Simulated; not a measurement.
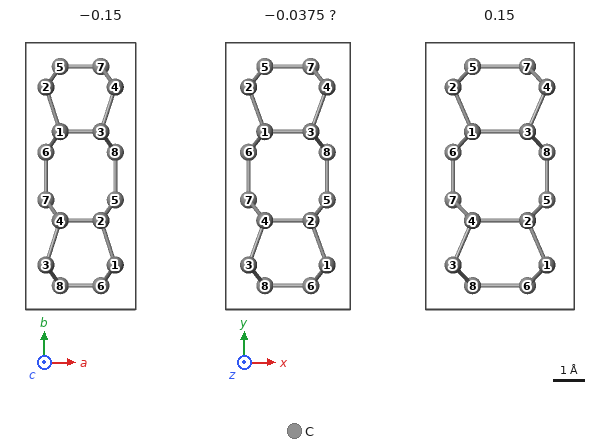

A scan of a crystal of C (Cmmm): the cell is strained along x alone, with the atoms kept at their fractional coordinates. x, y and z are the Cartesian axes of the input. Style: ball-and-stick. Shown: the conventional cell (2 times the calculation's cell), repeated 1 × 1 × 2 with one cell outlined, along the c axis. Lengths and directions refer to the drawn axes.

Theory: DFT r2SCAN, scalar-relativistic, plane waves, PAW. (plane-wave cutoff 500 eV; k-point mesh 6 × 6 × 10; occupations gaussian; smearing width 0.05 eV; no spin polarisation). Energies (free energies at the smearing named) are counted from the relaxed crystal.

```json
{"strain": "−0.1500", "E − E(ref) (meV/atom)": "739"}
{"strain": "−0.1125", "E − E(ref) (meV/atom)": "372"}
{"strain": "−0.0750", "E − E(ref) (meV/atom)": "149"}
{"strain": "−0.0375", "E − E(ref) (meV/atom)": "?"}
{"strain": "0.0000", "E − E(ref) (meV/atom)": "0"}
{"strain": "0.0375", "E − E(ref) (meV/atom)": "28"}
{"strain": "0.0750", "E − E(ref) (meV/atom)": "101"}
{"strain": "0.1125", "E − E(ref) (meV/atom)": "207"}
{"strain": "0.1312", "E − E(ref) (meV/atom)": "270"}
{"strain": "0.1500", "E − E(ref) (meV/atom)": "338"}
```

Question: One row is withheld. What is its energy?

Answer: A straight line between the two neighbours gives 74 meV/atom. A cubic through the four nearest rows (−0.1125, −0.0750, 0.0000, 0.0375) gives, with Lagrange weights, (−0.1667)(372) + (0.6667)(149) + (0.6667)(0) + (−0.1667)(28) = 33 meV/atom. The calculation gives 33 meV/atom, so the cubic is right to the digits shown and the straight line 41 meV/atom too high, as the curve bends upwards here.

The whole profile:

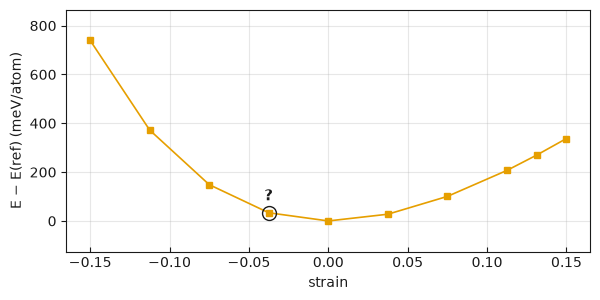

Timing: 10 of the runs behind this (r2SCAN single point; inputs of 8 atoms) took 2.9 to 3.6 s of wall time each (median 3.2 s), on 2 threads of Intel Xeon 6975P-C (Granite Rapids). Launch command: `dft run input.yaml --threads 2 --pin off --max-ram 5120MiB --backend cpu --events-out ev --progress --plain --runs-dir out`. The hosts were shared, so the times are rough. The program was a development build.
